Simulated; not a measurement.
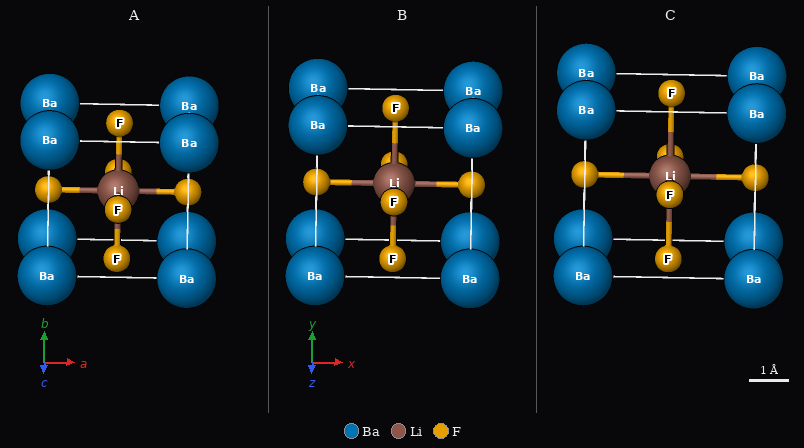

Crystalline BaLiF$_{3}$ (Pm-3m): the cell is strained equally along x and y, with the atoms kept at their fractional coordinates. x, y and z are the Cartesian axes of the input. Style: ball-and-stick. Shown: the cell of the calculation, along the c axis, with a slight tilt.

Level of theory: DFT LDA, scalar-relativistic, plane waves, PAW. Set-up: plane-wave cutoff 420 eV; k-point mesh 6 × 6 × 6; occupations gaussian; smearing width 0.05 eV; no spin polarisation. Energies (free energies at the smearing named) are counted from the cell as listed in its source, which wasn't relaxed.

### Rank the frames from lowest to highest energy.

Lowest first: B (the strain 0.00, 0.0 meV/atom), A (the strain −0.10, 89.5 meV/atom), C (the strain 0.10, 186.0 meV/atom). Over the whole scan: of the computed points the lowest is at the strain −0.025, −15.0 meV/atom. The end points stand at 89.5 meV/atom (−0.10) and 186.0 meV/atom (0.10). The unrelaxed reference is under a pressure of −6.0 GPa, which tilts the curve. The distortion takes the space group from Pm-3m to P4/mmm. At the strain −0.10 the cell of the drawing goes a 3.989 → 3.590 Å, b 3.989 → 3.590 Å.

Time and hardware: 10 of the runs behind this (LDA single point; inputs of 5 atoms) took 1.8 to 3.5 s of wall time each (median 2.9 s), on one thread (processor not recorded). The program was a development build.
